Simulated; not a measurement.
**A series of single points on ZnSe**

System: ZnSe (P-4m2, 4 atoms in the cell).
Method: DFT r2SCAN, scalar-relativistic, plane waves, PAW, no spin polarisation.

The 8 runs differ only in the geometry, by a shift of atoms along one path in a fixed cell. The shift s is measured from run 5: Zn1 moves along the Cartesian direction (−1.00, 0.00, 0.00), and Zn2 with it in fixed proportion. The structure derives from an entry of the Crystallography Open Database.

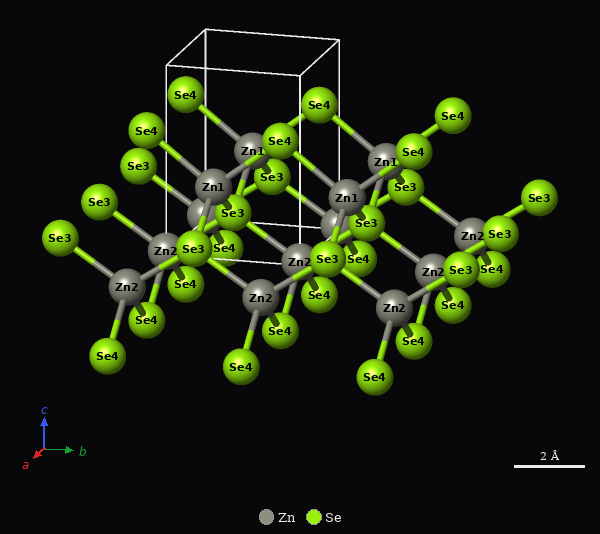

Figure 1. The structure of run 5 (ball-and-stick view of the cell of the calculation, repeated 2 × 2 × 1, seen slightly off an axis; bonded neighbours outside the cell are drawn too; atoms are numbered from 1 in the order of the input). An atom can appear more than once, as a periodic image.

## Input of run 5
```yaml
crystal:
  lattice:
    - [0.0, -2.8338, -2.8338]
    - [0.0, 2.8338, -2.8338]
    - [5.6676, 0.0, 0.0]
  atoms:
    - { symbol: Zn, position: [0.5, 0.5, 0.4801503282] }
    - { symbol: Zn, position: [0.0, 0.0, 0.0198496718] }
    - { symbol: Se, position: [0.0, 0.5, 0.25] }
    - { symbol: Se, position: [0.5, 0.0, 0.75] }
basis:
  ecutwfc: 500
kpoints:
  mp_grid: { grid: [8, 8, 6] }
hamiltonian:
  xc: r2scan
scf:
  occupations: { method: gaussian, width: 0.05 }
output:
  forces: true
  stress: true
  eigenvalues: true
```

Command:
```bash
dft run input.yaml --threads 2 --pin off --max-ram 5120MiB --backend cpu --events-out ev --progress --plain --runs-dir out
```

Lattice vectors (Å) and fractional positions of run 5:
```
   0.000000   -2.833800   -2.833800
   0.000000    2.833800   -2.833800
   5.667600    0.000000    0.000000
Zn  0.500000  0.500000  0.480150
Zn  0.000000  0.000000  0.019850
Se -0.000000  0.500000  0.250000
Se  0.500000 -0.000000  0.750000
```

Run 6 differs from it as follows:
```diff
-    - { symbol: Zn, position: [0.5, 0.5, 0.4801503282] }
-    - { symbol: Zn, position: [0.0, 0.0, 0.0198496718] }
+    - { symbol: Zn, position: [0.5, 0.5, 0.4669172136] }
+    - { symbol: Zn, position: [0.0, 0.0, 0.0330827864] }
```

## Results, with one run withheld

| run | shift s of Zn1 (Å) | free energy per atom, from the lowest run given (meV) | pressure (GPa) | gap on the mesh (eV) | force along the path (eV/Å) |
| --- | --- | --- | --- | --- | --- |
| 1 | −0.4125 | 208.54 | 2.23 | 1.20 | 5.555 |
| 2 | −0.2625 | 50.26 | 0.51 | 1.67 | 2.849 |
| 3 | −0.0750 | 0.00 | −0.04 | 1.85 | −0.717 |
| 4 | −0.0375 | 10.08 | 0.07 | 1.81 | −1.433 |
| 5 | 0.0000 | 26.85 | 0.25 | 1.75 | −2.144 |
| 6 | 0.0750 | ? | ? | ? | ? |
| 7 | 0.1125 | 116.69 | 1.23 | 1.46 | −4.230 |
| 8 | 0.1500 | 159.51 | 1.70 | 1.33 | −4.901 |

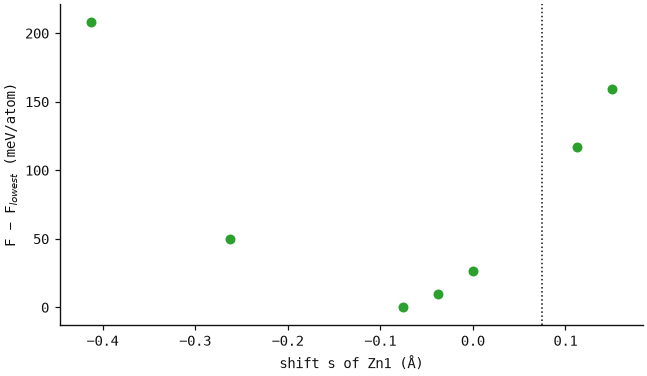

Figure 2. Free energy per atom of the runs given; the dotted line marks run 6.

Fit the runs given and predict run 6.

A cubic polynomial in the coordinate, fitted to the 7 runs given, misses them by at most 0.27 meV per atom. With x = s + 0.0750, it reads F = 0.24134 + 175.42 x + 2361.8 x² + 38.728 x³ (meV per atom). At run 6 it gives 79.83 meV per atom, and the run itself gives 80.24. The slope of the fit gives a force −dF/ds of −3.546 eV/Å along the path (summed over the atoms that move), and the printed forces give −3.545 eV/Å. The fit has its minimum at s = −0.1122 Å. The gap on the mesh lies between 1.20 eV (run 1) and 1.85 eV (run 3); run 6 has 1.57 eV. These are gaps of this functional on this mesh, which can miss the band edges; they aren't the measured gap.

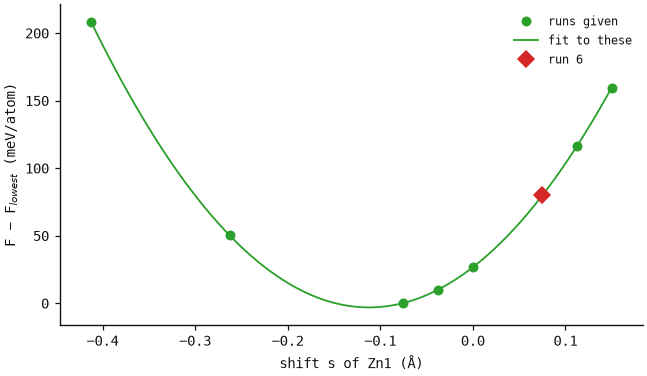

Figure 3. The fit and the withheld run.

## Output, shortened to warnings, some set-up lines, iterations and results (run 6)
```
Basis set: ecut = 500 eV, 2301 PW (Γ), exchange–correlation on 120×120×180 points (64 copies of the dense FFT grid, shifted against one another)
Symmetry: 8 space group operations
k-points: 60 of 384 (time reversal used)
Initial density: superposition of atomic densities (neutral atoms: chi_scale 0, normalization atom), corrected by the library's trained network
[...]
SCF iter   1: F=—  HF=-17610.669986 eV  |F-HF|=—  |Δ(HF+E_count)|=         —  Δρ=1.39e-2  dr2=8.40e-2  dr2_τ=1.23e-2  ethr=1.77e-3  ⟨swp⟩=6.0  Hψ=8789  notcnv=0
SCF iter   2: F=—  HF=-17610.666024 eV  |F-HF|=—  |Δ(HF+E_count)|=   3.96e-3  Δρ=1.98e-3  dr2=4.00e-3  dr2_τ=3.83e-4  ethr=1.50e-4  ⟨swp⟩=2.0  Hψ=3738  notcnv=0  defer=103
SCF iter   3: F=—  HF=-17610.663816 eV  |F-HF|=—  |Δ(HF+E_count)|=   2.21e-3  Δρ=2.97e-3  dr2=4.28e-3  dr2_τ=1.77e-5  ethr=7.14e-6  ⟨swp⟩=2.0  Hψ=3153  notcnv=0  defer=43
SCF iter   4: F=—  HF=-17610.663529 eV  |F-HF|=—  |Δ(HF+E_count)|=   2.87e-4  Δρ=1.05e-3  dr2=7.14e-4  dr2_τ=5.82e-6  ethr=7.14e-6  ⟨swp⟩=2.0  Hψ=3194  notcnv=0  defer=43
SCF iter   5: F=—  HF=-17610.663410 eV  |F-HF|=—  |Δ(HF+E_count)|=   1.20e-4  Δρ=2.18e-4  dr2=5.27e-5  dr2_τ=8.03e-7  ethr=1.28e-6  ⟨swp⟩=2.0  Hψ=3314  notcnv=0  defer=43
SCF iter   6: F=—  HF=-17610.663431 eV  |F-HF|=—  |Δ(HF+E_count)|=   2.08e-5  Δρ=8.56e-5  dr2=7.24e-6  dr2_τ=7.34e-8  ethr=9.42e-8  ⟨swp⟩=2.1  Hψ=3056  notcnv=0  defer=43
SCF iter   7: F=—  HF=-17610.663432 eV  |F-HF|=—  |Δ(HF+E_count)|=   9.98e-7  Δρ=2.11e-5  dr2=3.71e-7  dr2_τ=2.61e-9  ethr=1.29e-8  ⟨swp⟩=2.0  Hψ=3002  notcnv=0  defer=43
SCF iter   8: F=-17610.663432 eV  HF=-17610.663432 eV  |F-HF|=6.34e-8  |Δ(HF+E_count)|=   1.50e-7  Δρ=6.24e-6  dr2=5.28e-8  dr2_τ=3.66e-9  ethr=1.79e-10  ⟨swp⟩=7.6  Hψ=8917  …
SCF 1 converged in 8 iterations: F = -17610.663432 eV  dr2 = 5.28e-8
SCF converged after 8 iterations
Free energy (F): -17610.663432 eV
Harris-Foulkes:  -17610.663432 eV  (|F-HF|=6.34e-8)
Internal energy: -17610.663432 eV  (E = F + TS)
E sigma→0 (E₀):  -17610.663432 eV
Fermi energy:    7.387027 eV
--- Per-component energies (eV) ---
  E_band       = -802.666577
  E_kinetic    = 499.418384
  E_local      = -8836.528755  (includes V_loc(G=0)·N_el)
  E_nonlocal   = 45.523169
  E_hartree    = 4099.460587
  E_xc         = -444.623952
  E_vxc        = -318.804483  (∫ρ·V_xc dr)
  E_paw        = -7550.480381  (= ΣΔE_a)
  E_vpaw       = -407.377485  (= ΣTr[D̂ρ^β])
  E_aug_tail   = -0.000514  (compensation charges beyond the density's cutoff)
  E_vtau       = 16.176496  (kinetic-family band-sum trace: ∫τ·v_τ [+ j·A + Jᵃ·Aᵃ] dr)
  E_ewald      = -5419.537192
  E_core_change = -3.894778  (= ΣΔE_core)
  E_smearing   = -0.000000  (= −TS)
  E_closure    = -0.000000  (closes the sum)
  Σ components = -17610.663432   (vs F -17610.663432, Δ=0.00e0)
--- Forces (eV/Å), atoms counted from 1 ---
  atom   1  Zn     1.77245169     0.00000000    -0.00000000
  atom   2  Zn    -1.77245169     0.00000000    -0.00000000
  atom   3  Se     0.00000000     0.00000000     0.00000000
  atom   4  Se     0.00000000    -0.00000000     0.00000000
  max |Σ_I F_I| component: 5.38e-17 eV/Å
--- Stress (GPa, compression-positive) ---
       -0.476365       0.000000      -0.000000
        0.000000       1.488352       0.000000
       -0.000000       0.000000       1.488352
  P = ⅓ Tr σ = 0.8334 GPa (8.334 kbar)
```

Time and hardware: 8 timed runs behind this (r2SCAN single point; inputs of 4 atoms) took 15 to 22 s of wall time each (median 19 s), on 2 threads of virtual AMD Turin (Zen 5). The hosts were shared with other jobs. The program was a development build.
